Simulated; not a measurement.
## What a change does: single-point calculation on LaCoSi

System: LaCoSi (24 atoms in the cell).
Method of run A: DFT PBE, scalar-relativistic, plane waves, PAW, spin-polarised.

The structure derives from a Materials Project entry. Text and figures count atoms from 1; the logs count them from 0 in places.

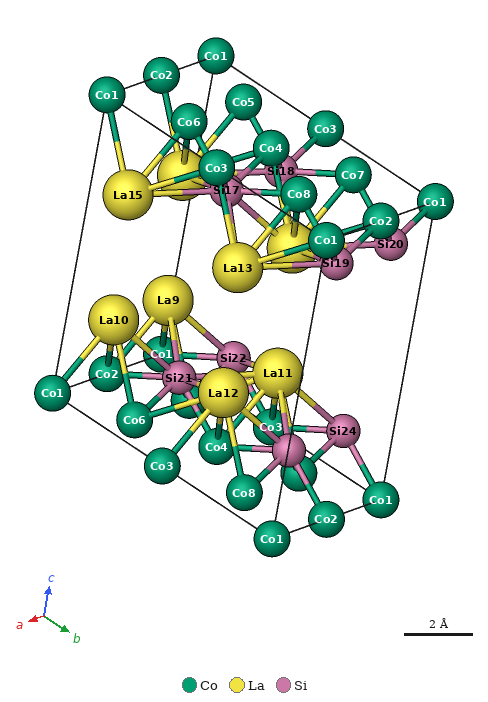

Figure 1. The structure (ball-and-stick view of the cell of the calculation, seen slightly off an axis; atoms are numbered from 1 in the order of the input). An atom can appear more than once, as a periodic image.

### Input, run A
```yaml
crystal:
  lattice:
    - [0.0, 8.1125784252, 0.0]
    - [-8.1125784252, 0.0, 0.0]
    - [4.0562892126, -4.0562892126, 7.3274788796]
  atoms:
    - { symbol: Co, position: [0.0, 0.0, 0.0], spin: 0.47 }
    - { symbol: Co, position: [0.5, 0.0, 0.0], spin: 0.47 }
    - { symbol: Co, position: [0.0, 0.5, 0.0], spin: 0.47 }
    - { symbol: Co, position: [0.5, 0.5, 0.0], spin: 0.47 }
    - { symbol: Co, position: [0.25, 0.25, 0.0], spin: 0.47 }
    - { symbol: Co, position: [0.75, 0.25, 0.0], spin: 0.47 }
    - { symbol: Co, position: [0.25, 0.75, 0.0], spin: 0.47 }
    - { symbol: Co, position: [0.75, 0.75, 0.0], spin: 0.47 }
    - { symbol: La, position: [0.4042799539, 0.1542799539, 0.3085599078] }
    - { symbol: La, position: [0.9042799539, 0.1542799539, 0.3085599078] }
    - { symbol: La, position: [0.4042799539, 0.6542799539, 0.3085599078] }
    - { symbol: La, position: [0.9042799539, 0.6542799539, 0.3085599078] }
    - { symbol: La, position: [0.8457200461, 0.5957200461, 0.6914400922] }
    - { symbol: La, position: [0.3457200461, 0.5957200461, 0.6914400922] }
    - { symbol: La, position: [0.8457200461, 0.0957200461, 0.6914400922] }
    - { symbol: La, position: [0.3457200461, 0.0957200461, 0.6914400922] }
    - { symbol: Si, position: [0.6711870606, 0.4211870606, 0.8423741212] }
    - { symbol: Si, position: [0.1711870606, 0.4211870606, 0.8423741212] }
    - { symbol: Si, position: [0.6711870606, 0.9211870606, 0.8423741212] }
    - { symbol: Si, position: [0.1711870606, 0.9211870606, 0.8423741212] }
    - { symbol: Si, position: [0.5788129394, 0.3288129394, 0.1576258788] }
    - { symbol: Si, position: [0.0788129394, 0.3288129394, 0.1576258788] }
    - { symbol: Si, position: [0.5788129394, 0.8288129394, 0.1576258788] }
    - { symbol: Si, position: [0.0788129394, 0.8288129394, 0.1576258788] }
basis:
  ecutwfc: 420
  xc_grid: 2
kpoints:
  mp_grid: { grid: [3, 3, 3], shift: [0.0, 0.0, 0.0] }
hamiltonian:
  xc: pbe
scf:
  occupations: { method: gaussian, width: 0.05 }
  lower_state_search: "off"
output:
  forces: true
  stress: true
  eigenvalues: true
  populations: true
magnetization:
  spin_polarized: true
```

Command:
```bash
dft run input.yaml --threads 8 --pin off --max-ram 14336MiB --backend cpu --events-out ev --progress --plain --runs-dir out
```

Hardware: 8 threads of Arm Neoverse V2, 24 GiB of memory available, shared host.

### Output, shortened to warnings, some set-up lines, iterations and results (run A)
```
Basis set: ecut = 420 eV, 9477 PW (Γ), exchange–correlation on 120×120×128 points (8 copies of the dense FFT grid, shifted against one another)
Symmetry: 64 space group operations
k-points: 6 of 27
Initial density: superposition of atomic densities (chi_scale 0.1, normalization cell, long waves kept (reshape's long-wave potential 0.10 eV rms))
[...]
SCF iter   1: F=—  HF=-96124.827805 eV  |F-HF|=—  |Δ(HF+E_count)|=         —  Δρ=1.26e-1 (↑1.26e-1 ↓9.82e-2)  dr2=2.01e2  dr2_m=9.67e-1  M=0.424 μB ∫|m|=2.539 μB  β_m=0.30  …
SCF iter   2: F=—  HF=-96131.298315 eV  |F-HF|=—  |Δ(HF+E_count)|=    6.47e0  Δρ=1.38e-1 (↑1.05e-1 ↓1.38e-1)  dr2=2.60e2  dr2_m=1.27e0  M=0.296 μB ∫|m|=0.938 μB  β_m=0.30  …
SCF iter   3: F=—  HF=-96113.384963 eV  |F-HF|=—  |Δ(HF+E_count)|=    1.79e1  Δρ=1.42e-2 (↑1.04e-2 ↓1.42e-2)  dr2=5.95e0  dr2_m=6.26e-2  M=1.347 μB ∫|m|=2.323 μB  β_m=0.30  …
SCF iter   4: F=—  HF=-96112.942778 eV  |F-HF|=—  |Δ(HF+E_count)|=   4.42e-1  Δρ=7.42e-3 (↑6.37e-3 ↓7.42e-3)  dr2=1.99e0  dr2_m=5.09e-2  M=1.701 μB ∫|m|=2.517 μB  β_m=1.00  …
SCF iter   5: F=—  HF=-96112.870486 eV  |F-HF|=—  |Δ(HF+E_count)|=   7.23e-2  Δρ=1.04e-2 (↑1.04e-2 ↓5.63e-3)  dr2=1.47e0  dr2_m=2.94e-2  M=1.979 μB ∫|m|=2.796 μB  β_m=1.00  …
[... 9 lines ...]
SCF iter  15: F=—  HF=-96112.833878 eV  |F-HF|=—  |Δ(HF+E_count)|=   3.04e-5  Δρ=1.82e-5 (↑1.82e-5 ↓1.63e-5)  dr2=3.94e-6  dr2_m=6.93e-7  M=2.335 μB ∫|m|=4.068 μB  β_m=0.87  …
SCF iter  16: F=—  HF=-96112.834056 eV  |F-HF|=—  |Δ(HF+E_count)|=   1.79e-4  Δρ=7.56e-6 (↑4.95e-6 ↓7.56e-6)  dr2=2.54e-7  dr2_m=9.24e-8  M=2.335 μB ∫|m|=4.068 μB  β_m=0.93  …
SCF iter  17: F=—  HF=-96112.834057 eV  |F-HF|=—  |Δ(HF+E_count)|=   2.50e-7  Δρ=7.82e-6 (↑7.82e-6 ↓2.58e-6)  dr2=3.04e-7  dr2_m=7.89e-8  M=2.334 μB ∫|m|=4.067 μB  β_m=0.97  …
SCF iter  18: F=-96112.834057 eV  HF=-96112.834057 eV  |F-HF|=2.44e-9  |Δ(HF+E_count)|=   3.95e-8  Δρ=1.03e-6 (↑1.03e-6 ↓3.63e-7)  dr2=6.75e-9  dr2_m=1.07e-9  M=2.334 μB …
SCF 1 converged in 18 iterations: F = -96112.834057 eV  dr2 = 6.75e-9
SCF converged after 18 iterations
Magnetization: 2.3344 μB (129.1672 up, 126.8328 down)
Absolute magnetization: 4.0685 μB (∫|ρ↑−ρ↓|, with the PAW one-centre terms)
Spin contamination: 0.2122 ħ² per cell (⟨S²⟩ above its minimum at these occupations)
Per-site moments (μB) at R_I (Å): [(0.3957233115820477, 0.9627608815757016), (0.3957233115820477, 0.9627608815757018), (0.3957233115820477, 0.9627608815757016), (0.3957233115820477, 0.9627608815757016), (0.3957233115820478, 0.9627608815757018), (0.3957233115820478, 0.9627608815757016), …
Free energy (F): -96112.834057 eV
Harris-Foulkes:  -96112.834057 eV  (|F-HF|=2.44e-9)
Internal energy: -96112.816393 eV  (E = F + TS)
E sigma→0 (E₀):  -96112.825225 eV
Entropy (-TS):   -0.017664 eV (-0.736 meV/atom)
Fermi energy:    12.485856 eV
--- Per-component energies (eV) ---
  E_band       = -2759.447466
  E_kinetic    = 5535.687334
  E_local      = -44932.874205  (includes V_loc(G=0)·N_el)
  E_nonlocal   = 4600.775017
  E_hartree    = 19853.635067
  E_xc         = -2846.529862
  E_vxc        = -3220.582564  (∫ρ·V_xc dr)
  E_paw        = -59559.495621  (= ΣΔE_a)
  E_vpaw       = -4449.742472  (= ΣTr[D̂ρ^β])
  E_aug_tail   = 0.000831  (compensation charges beyond the density's cutoff)
  E_ewald      = -18764.014954
  E_smearing   = -0.017664  (= −TS)
  E_closure    = 0.000000  (closes the sum)
  Σ components = -96112.834057   (vs F -96112.834057, Δ=0.00e0)
--- Forces (eV/Å), atoms counted from 1 ---
  atom   1  Co    -0.00000000     0.00000000     0.00000000
  atom   2  Co    -0.00000000    -0.00000000     0.00000000
  atom   3  Co     0.00000000     0.00000000    -0.00000000
  atom   4  Co     0.00000000     0.00000000     0.00000000
  atom   5  Co    -0.00000000    -0.00000000     0.00000000
  atom   6  Co    -0.00000000     0.00000000    -0.00000000
  atom   7  Co    -0.00000000     0.00000000    -0.00000000
[...]
```

For run B the input was changed thus:
```diff
-  ecutwfc: 420
+  ecutwfc: "300 eV"
-  populations: true
+total_charge: 1
```

How does run B compare with run A?

The total energies belong to different systems, so their difference says nothing on which is more stable or more accurate. The net moment of the cell goes from 2.33 to 1.81 μB. The pressure goes from −0.09 to 2.17 GPa. The largest force goes from 0.037 to 0.162 eV/Å. A charged cell is computed with a uniform neutralising background, so its energy and pressure depend on the cell and aren't those of a real crystal. The SCF takes 24 iterations against 18. The plane waves at Γ go from 9477 to 5689. On the same kind of shared host run B took about 0.68 times as long.

### Output, shortened to warnings, some set-up lines, iterations and results (run B)
```
Warning: basis.ecutwfc = 300 eV is below the records' recommended 420 eV, and the density's cutoff is lower with it unless basis.ecutrho_ratio is high enough to keep the records' density cutoff: compare with a run at a higher cutoff
Basis set: ecut = 300 eV, 5689 PW (Γ), exchange–correlation on 96×96×108 points (8 copies of the dense FFT grid, shifted against one another)
Symmetry: 64 space group operations
k-points: 6 of 27
Initial density: superposition of atomic densities (chi_scale 0.1, normalization cell, long waves kept (reshape's long-wave potential 0.10 eV rms))
[...]
SCF iter   1: F=—  HF=-96123.671803 eV  |F-HF|=—  |Δ(HF+E_count)|=         —  Δρ=5.18e-2 (↑5.18e-2 ↓3.92e-2)  dr2=2.31e1  dr2_m=3.99e-1  M=1.296 μB ∫|m|=3.074 μB  β_m=0.30  …
SCF iter   2: F=—  HF=-96123.837266 eV  |F-HF|=—  |Δ(HF+E_count)|=   1.65e-1  Δρ=6.71e-2 (↑4.74e-2 ↓6.71e-2)  dr2=8.61e1  dr2_m=4.64e-1  M=1.483 μB ∫|m|=1.901 μB  β_m=0.30  …
SCF iter   3: F=—  HF=-96121.243048 eV  |F-HF|=—  |Δ(HF+E_count)|=    2.59e0  Δρ=1.68e-2 (↑1.34e-2 ↓1.68e-2)  dr2=1.33e1  dr2_m=6.17e-2  M=2.072 μB ∫|m|=2.820 μB  β_m=0.30  …
SCF iter   4: F=—  HF=-96119.633517 eV  |F-HF|=—  |Δ(HF+E_count)|=    1.61e0  Δρ=1.00e-2 (↑1.00e-2 ↓7.34e-3)  dr2=5.05e-1  dr2_m=2.87e-2  M=1.818 μB ∫|m|=2.911 μB  β_m=0.30  …
SCF iter   5: F=—  HF=-96119.849831 eV  |F-HF|=—  |Δ(HF+E_count)|=   2.16e-1  Δρ=7.15e-3 (↑7.15e-3 ↓4.17e-3)  dr2=3.73e-1  dr2_m=1.88e-2  M=1.794 μB ∫|m|=2.923 μB  β_m=0.30  …
[... 15 lines ...]
SCF iter  21: F=—  HF=-96119.997029 eV  |F-HF|=—  |Δ(HF+E_count)|=   2.04e-5  Δρ=3.25e-5 (↑2.03e-5 ↓3.25e-5)  dr2=4.92e-6  dr2_m=2.36e-6  M=1.817 μB ∫|m|=3.539 μB  β_m=0.72  …
SCF iter  22: F=—  HF=-96119.996895 eV  |F-HF|=—  |Δ(HF+E_count)|=   1.34e-4  Δρ=1.27e-5 (↑7.12e-6 ↓1.27e-5)  dr2=4.72e-7  dr2_m=2.65e-7  M=1.814 μB ∫|m|=3.536 μB  β_m=0.73  …
SCF iter  23: F=—  HF=-96119.996895 eV  |F-HF|=—  |Δ(HF+E_count)|=   1.83e-7  Δρ=7.76e-6 (↑3.64e-6 ↓7.76e-6)  dr2=6.07e-7  dr2_m=2.56e-8  M=1.815 μB ∫|m|=3.538 μB  β_m=0.78  …
SCF iter  24: F=-96119.996895 eV  HF=-96119.996895 eV  |F-HF|=5.96e-8  |Δ(HF+E_count)|=   8.00e-9  Δρ=2.32e-6 (↑1.38e-6 ↓2.32e-6)  dr2=6.64e-8  dr2_m=1.62e-9  M=1.815 μB …
SCF 1 converged in 24 iterations: F = -96119.996895 eV  dr2 = 6.64e-8
SCF converged after 24 iterations
Magnetization: 1.8145 μB (128.4073 up, 126.5927 down)
Absolute magnetization: 3.5396 μB (∫|ρ↑−ρ↓|, with the PAW one-centre terms)
Spin contamination: 0.2914 ħ² per cell (⟨S²⟩ above its minimum at these occupations)
Per-site moments (μB) at R_I (Å): [(0.33116602462840317, 0.9627608815757016), (0.3311660246284033, 0.9627608815757018), (0.33116602462840317, 0.9627608815757016), (0.33116602462840317, 0.9627608815757016), (0.33116602462840333, 0.9627608815757018), (0.3311660246284034, 0.9627608815757016), …
Free energy (F): -96119.996895 eV
Harris-Foulkes:  -96119.996895 eV  (|F-HF|=5.96e-8)
Internal energy: -96119.981809 eV  (E = F + TS)
E sigma→0 (E₀):  -96119.989352 eV
Entropy (-TS):   -0.015086 eV (-0.629 meV/atom)
Fermi energy:    12.406533 eV
--- Per-component energies (eV) ---
  E_band       = -2785.407834
  E_kinetic    = 5526.023455
  E_local      = -45044.939632  (includes V_loc(G=0)·N_el)
  E_nonlocal   = 4718.262073
  E_hartree    = 19940.913757
  E_xc         = -2832.290245
  E_vxc        = -3201.831376  (∫ρ·V_xc dr)
  E_paw        = -59663.918014  (= ΣΔE_a)
  E_vpaw       = -4664.801281  (= ΣTr[D̂ρ^β])
  E_aug_tail   = -0.018249  (compensation charges beyond the density's cutoff)
  E_ewald      = -18764.014954
  E_smearing   = -0.015086  (= −TS)
  E_closure    = -0.000000  (closes the sum)
  E_deformation_potential = 20.811668  (in the stress; not in F)
  Σ components = -96119.996895   (vs F -96119.996895, Δ=0.00e0)
--- Forces (eV/Å), atoms counted from 1 ---
  atom   1  Co     0.00000000     0.00000000     0.00000000
  atom   2  Co    -0.00000000     0.00000000    -0.00000000
  atom   3  Co    -0.00000000    -0.00000000    -0.00000000
  atom   4  Co     0.00000000     0.00000000     0.00000000
  atom   5  Co    -0.00000000    -0.00000000     0.00000000
  atom   6  Co     0.00000000    -0.00000000     0.00000000
[...]
```

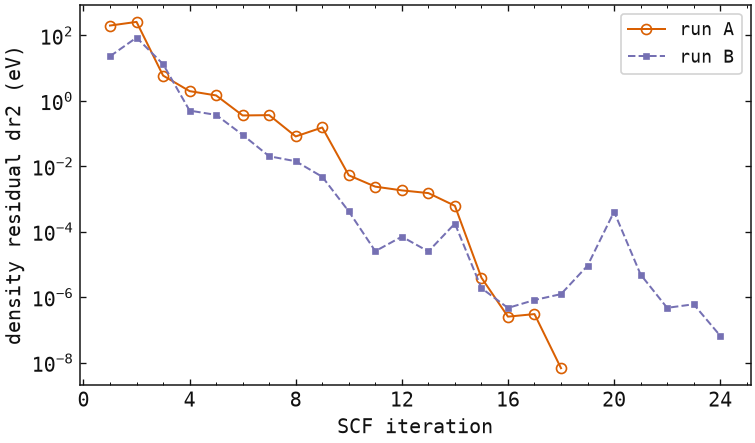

Figure 2. Convergence of the two runs: density residual dr2 against the SCF iteration. Run A takes 18 iterations in all, and run B takes 24.

### The two runs side by side

```tsv
quantity	run A	run B
outcome	converged	converged
free energy per atom (eV)	−4004.7014	−4004.9999
energy per atom, smearing taken to zero (eV)	−4004.7011	−4004.9996
gap on the mesh (eV)	0.00	0.00
net moment of the cell (μB)	2.33	1.81
absolute moment of the cell (μB)	4.07	3.54
pressure (GPa)	−0.09	2.17
largest force (eV/Å)	0.037	0.162
SCF iterations	18	24
irreducible k-points	6	6
plane waves at Γ	9477	5689
wall time (shared host)	18 s	12 s
```

For run A: The electronic state found may not be the lowest one. For run B: These settings are looser than, or depart from, a standard set-up, so the numbers are not reference values for this system. Warnings: the cutoff is below the recommended one. The cell is charged and computed with a neutralising background, so its energy and pressure depend on the cell and aren't those of a real crystal.
